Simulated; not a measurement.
System: Mo, space group Im-3m (No. 229).

Input file:
```
crystal:
  lattice:
    - [-1.5701003147, 1.5701003147, 1.5701003147]
    - [1.5701003147, -1.5701003147, 1.5701003147]
    - [1.5701003147, 1.5701003147, -1.5701003147]
  atoms:
    - { symbol: Mo, position: [0.0, 0.0, 0.0] }
basis:
  ecutwfc: 420
kpoints:
  mp_grid: { grid: [20, 20, 20] }
hamiltonian:
  xc: pbe
scf:
  occupations: { method: fermi_dirac, width: 0.15 }
output:
  eigenvalues: true
phonons:
  method: dfpt
  eigenvectors: true
  qmesh: [2, 2, 2]
  temperatures: { t_max: 1000, t_step: 100 }
  qpath:
    path:
      - [[0.0, 0.0, 0.0], [0.5, -0.5, 0.5], [0.0, 0.0, 0.5], [0.0, 0.0, 0.0], [0.25, 0.25, 0.25], [0.5, -0.5, 0.5]]
      - [[0.25, 0.25, 0.25], [0.0, 0.0, 0.5]]
    npoints: 8
```

Command:
```bash
dft run input.yaml --threads 1 --pin off --max-ram 3072MiB --backend cpu --events-out ev --progress --plain --runs-dir out
```

Computed with an electronic-structure code: harmonic phonon frequencies at the irreducible points of a q mesh with atoms at rest in the given cell, q in fractions of the reciprocal cell vectors, no long-range term at q = 0, imaginary frequencies are negative, the first points where there are many; plane waves with PAW datasets. Level: PBE, no spin polarisation.

wave cutoff 420 eV; k mesh 20×20×20; occupations Fermi–Dirac; smearing width 0.15 eV; volume relative to the relaxed cell 0.98; phonon method linear response; q mesh 2×2×2.

What does the calculation give for the phonon frequencies at several wave vectors (in fractions of the reciprocal vectors of the given cell)?

No frequency is imaginary, so the structure is stable to these displacements at the wave vectors computed. The highest mode among the wave vectors computed lies at 268.8 cm⁻¹, at (0 0 −0.5).

```json
{"at": "(0 0 0)", "frequency (cm⁻¹)": "0.0"}
{"at": "(0 0 0)", "frequency (cm⁻¹)": "0.0"}
{"at": "(0 0 0)", "frequency (cm⁻¹)": "0.0"}
{"at": "(0 0 -0.5)", "frequency (cm⁻¹)": "152.8"}
{"at": "(0 0 -0.5)", "frequency (cm⁻¹)": "192.8"}
{"at": "(0 0 -0.5)", "frequency (cm⁻¹)": "268.8"}
{"at": "(-0.5 -0.5 -0.5)", "frequency (cm⁻¹)": "180.7"}
{"at": "(-0.5 -0.5 -0.5)", "frequency (cm⁻¹)": "180.7"}
{"at": "(-0.5 -0.5 -0.5)", "frequency (cm⁻¹)": "180.7"}
```

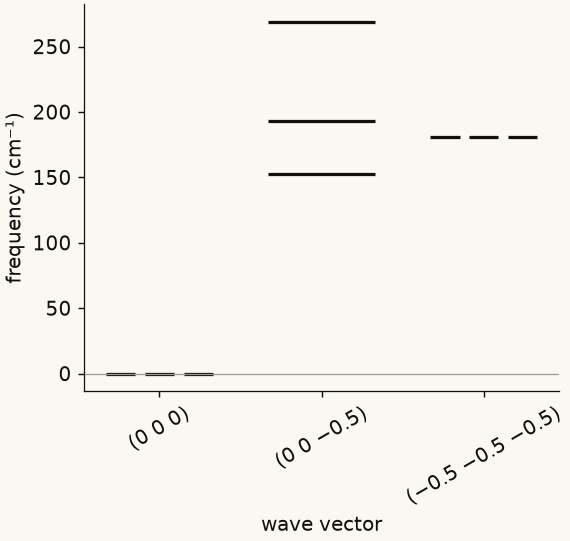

Imaginary frequencies are drawn as negative.

Limits of the calculation: metal sensitive to the k mesh.

Cost: the PBE phonon run behind this took 54 s (wall time) on one thread of Intel Xeon Platinum 8488C (Sapphire Rapids), with a peak memory of 1.2 GiB. The host was shared with other jobs. The program was a development build.
